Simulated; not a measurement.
Ir

Input

```
crystal:
  lattice:
    - [12.23845525, 0.0, 0.0]
    - [0.0, 2.23343126, 0.0]
    - [0.0, 0.0, 7.1930008]
  atoms:
    - { symbol: Ir, position: [0.25, 0.0, 0.1639884], spin: 1.06 }
    - { symbol: Ir, position: [0.75, 0.0, 0.8360116], spin: 1.06 }
basis:
  ecutwfc: 420
kpoints:
  mp_grid: { grid: [6, 24, 8] }
hamiltonian:
  xc: pbe
  dispersion: d3bj
scf:
  occupations: { method: gaussian, width: 0.15 }
output:
  forces: true
  stress: true
  eigenvalues: true
  populations: true
  write_density: true
  write_potential: true
  elf: true
  volumetric_format: npy
magnetization:
  spin_polarized: true
```

Command:

```sh
dft run input.yaml --threads 1 --pin off --max-ram 2560MiB --backend cpu --events-out ev --progress --plain --runs-dir out
```

Below, planes, directions and counts refer to the conventional cell (a = 12.24 Å, b = 2.23 Å, c = 7.19 Å, α = 90.00°, β = 90.00°, γ = 90.00°).

Space group Pmma; a cell that goes back to a database of computed crystals (as listed there, or changed since), not necessarily the ambient phase; spin-polarised.

These are results of an electronic-structure code, DFT PBE+D3(BJ), scalar-relativistic, plane waves, PAW, not measurements.

The density is the valence pseudo-density of a PAW calculation; it isn't the true density close to the nuclei.

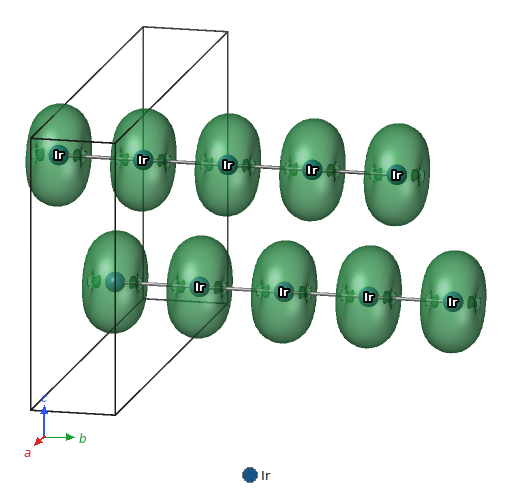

Figure 1. Isosurfaces of the magnetisation density (up minus down) at +0.02 (green) and −0.02 e/Å³ (red), seen slightly off an axis. Sticks mark near contacts.

Which atoms carry the moments, and with what signs?

Answer. The largest spin moments sit on Ir: +0.4 μB (×2) in one cell of 2 atoms: parallel moments (a ferromagnetic arrangement) in this solution. The cell of the calculation (2 atoms) carries 1.1 μB of net spin moment. Only one sign reaches the isovalue.

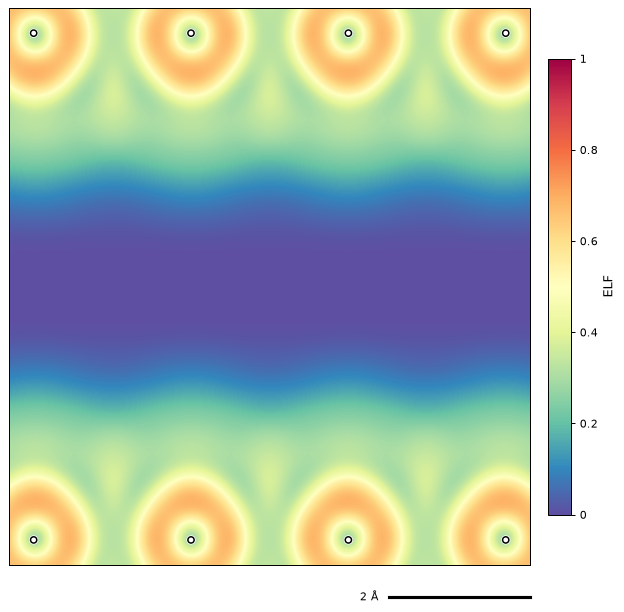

Figure 2. ELF on the (100) plane of the conventional cell. Circles mark the nuclei in the plane (Ir).

Read the bonding off the picture.

Answer. The plane passes through Ir nuclei. Ir–Ir (2.23 Å): the ELF is about 0.30 at the midpoint. The features right at Ir lie inside the PAW spheres, where the map follows smoothed inner orbitals and isn't to be read closely.

Does the calculation give a band gap?

Answer. It is gapless in this calculation (a metal or semimetal).

The PBE+D3(BJ) single point behind this (2 atoms in its input) took 3.8 min of wall time on one thread of Arm Neoverse V1, with a peak memory of 1.6 GiB. The host was shared, so the time is rough. The program was a development build.
